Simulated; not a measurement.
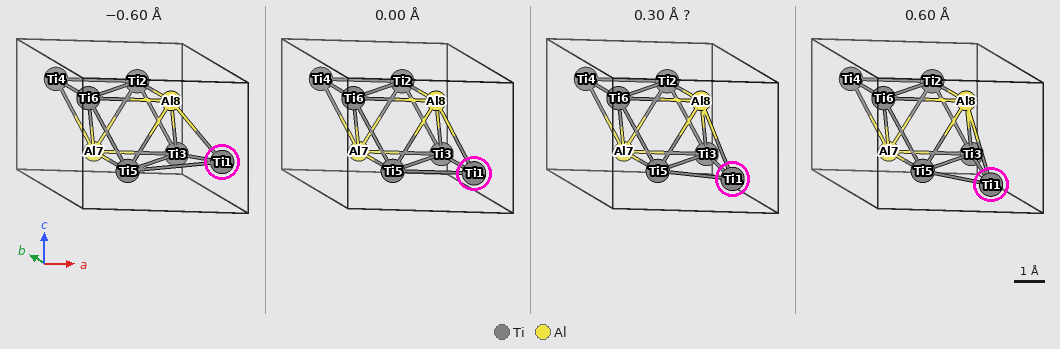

A scan of a crystal of Ti3Al (P6_3/mmc): Ti1 (one in each cell of 8 atoms) is moved towards the nearest copy of atom 4 (Ti) at 3.987 Å, all else fixed. The picture is a ball-and-stick view of the cell of the calculation, seen slightly off an axis. The ringed atoms are those of the scanned coordinate.

Method: DFT PBEsol, scalar-relativistic, plane waves, PAW. Set-up: plane-wave cutoff 420 eV; k-point mesh 12 × 12 × 10; occupations gaussian; smearing width 0.15 eV; no spin polarisation. Energies (free energies at the smearing named) are counted from the relaxed crystal.

| displacement (Å) | E − E(ref) (meV/cell) |
| --- | --- |
| −0.60 | 1434 |
| −0.45 | 796 |
| −0.30 | 347 |
| 0.00 | 0 |
| 0.15 | 89 |
| 0.30 | ? |
| 0.45 | 836 |
| 0.60 | 1467 |

> Fill in the missing row.

A straight line between the two neighbours gives 462 meV/cell. A cubic through the four nearest rows (0.00, 0.15, 0.45, 0.60) gives, with Lagrange weights, (−0.1667)(0) + (0.6667)(89) + (0.6667)(836) + (−0.1667)(1467) = 372 meV/cell. The calculation gives 366 meV/cell, so the cubic is 6 meV/cell too high and the straight line 96 meV/cell too high, as the curve bends upwards here.

The whole profile:

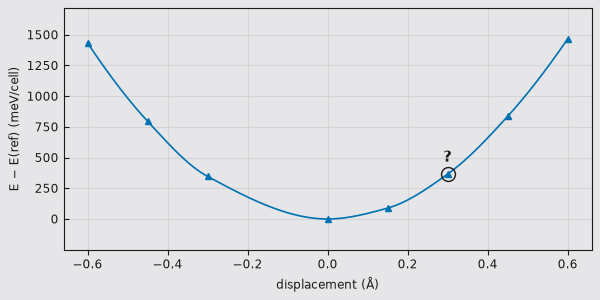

Run times: 8 of the runs behind this (PBEsol single point; inputs of 8 atoms) took 6.1 to 69 s of wall time each (median 56 s), on 2 threads of AMD EPYC 9R45 (Zen 5). Launch command: `dft run input.yaml --threads 2 --pin off --max-ram 5120MiB --backend cpu --events-out ev --progress --plain --runs-dir out`. The hosts were shared, and the program was a development build.
